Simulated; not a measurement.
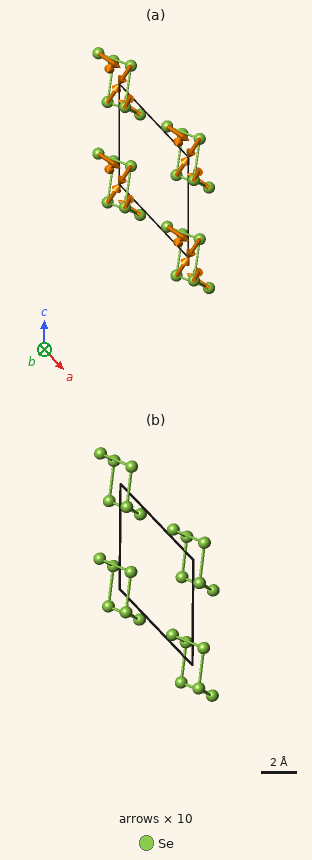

The structure of a crystal of Se (set up in R-3) before (top) and after (bottom) a relaxation, at one scale. The orange arrows give the displacements (the part carried along by the change of the cell is left out), 10 times their true length.

The picture is a ball-and-stick view of the cell of the calculation, seen along the b axis.

Case: relaxed again at another level of theory.

The calculation used DFT r2SCAN, scalar-relativistic, plane waves, PAW.

Input
```yaml
crystal:
  lattice:
    - [5.4332461704, 3.1368861391, 1.4763752317]
    - [-5.4332461704, 3.1368861391, 1.4763752317]
    - [0.0, -6.2737722781, 1.4763752318]
  atoms:
    - { symbol: Se, position: [0.3038742148, 0.1691204367, 0.9160516074] }
    - { symbol: Se, position: [0.9160516074, 0.3038742148, 0.1691204367] }
    - { symbol: Se, position: [0.1691204367, 0.9160516074, 0.3038742148] }
    - { symbol: Se, position: [0.6961257852, 0.8308795633, 0.0839483926] }
    - { symbol: Se, position: [0.0839483926, 0.6961257852, 0.8308795633] }
    - { symbol: Se, position: [0.8308795633, 0.0839483926, 0.6961257852] }
basis:
  ecutwfc: 500
kpoints:
  mp_grid: { grid: [6, 6, 6] }
hamiltonian:
  xc: r2scan
scf:
  occupations: { method: gaussian, width: 0.02 }
output:
  forces: true
  stress: true
  eigenvalues: true
  write_density: true
  write_potential: true
  elf: true
  volumetric_format: npy
relax:
  adjacent_minimum: "off"
  f_tol: 0.02
  max_steps: 50
  cell: { stress_tol: 0.03 }
```

Launched with:
```bash
dft run input.yaml --threads 2 --pin off --max-ram 5120MiB --backend cpu --events-out ev --progress --plain --runs-dir out
```

What changed between the two?

Answer. Over 6 accepted moves (8 points after the start) the energy falls by 41.3 meV per atom. Largest force component: 0.3 eV/Å at the start, 0.00079 eV/Å at the end. Pressure: 0.95 GPa at the start and 0.01 GPa at the end. The line search rejected the trial step at point 2 of the run, counted from 0. At 1 point the geometry stayed and the basis and grid were re-selected for the new cell (energy shift of 0.3 meV per atom at most each time). The largest moves relative to the cell, 0.16 Å, are those of Se1, Se2, Se3, Se4, Se5 and Se6. Se2 goes roughly along [−1 −3 −2]. The drawn cell changes as follows: a = b = c 6.445 → 6.752 Å (+4.8 %), α 114.9° → 114.6°, β 114.9° → 114.6°, γ 114.9° → 114.6°; the volume changes by +18.2 %. Some distances before and after: Se1–Se4 3.236 → 3.607 Å, Se1–Se2 3.079 → 3.441 Å, Se1–Se5 2.428 → 2.366 Å. The space group stays R-3 (No. 148).

Run time: the r2SCAN cell relaxation behind this (6 atoms in its input) took 3.4 min of wall time on 2 threads of Arm Neoverse V1, with a peak memory of 1.2 GiB. The host was shared with other jobs. The program was a development build.
